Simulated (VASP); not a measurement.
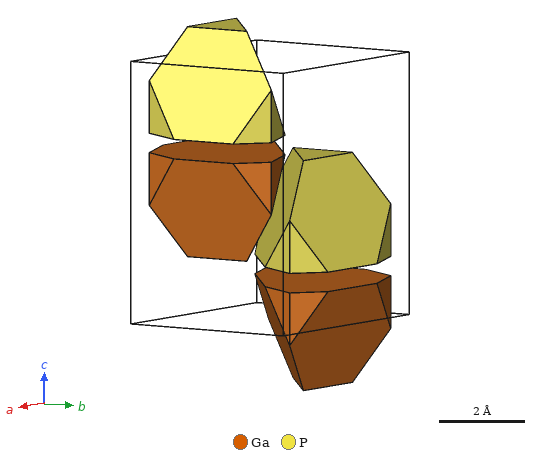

Computed Voronoi cells of the atoms in the unit cell of GaP (space group P6_3mc (No. 186), a = 3.859 Å, b = 3.859 Å, c = 6.366 Å, α = 90.00°, β = 90.00°, γ = 120.00°), coloured by the element inside, shrunk a little to part them. Source: the geometry relaxed with VASP Kohn-Sham DFT of a periodic cell, rev-vdW-DF2, VASP PAW PBE potentials, recommended in VASP.

```
site  Wyckoff       x       y       z
  Ga       2b  0.3333  0.6667  0.0001
   P       2b  0.3333  0.6667  0.3739
```

Q: What share of the volume falls to each element, and how large are the cells?

A: Ga: 20.5 Å³ per atom, 50 % of the volume; P: 20.5 Å³ per atom, 50 % of the volume. The partition uses no radii, so it reflects positions alone and not ionic sizes.

Time and hardware: the rev-vdW-DF2 cell relaxation behind this (4 atoms in its input) took 2.6 min of wall time on one MPI rank of AMD EPYC 9R45 (Zen 5). Command: `mpirun -np 1 vasp_std > vasp.out`. The host was shared with other jobs, which can slow a run.
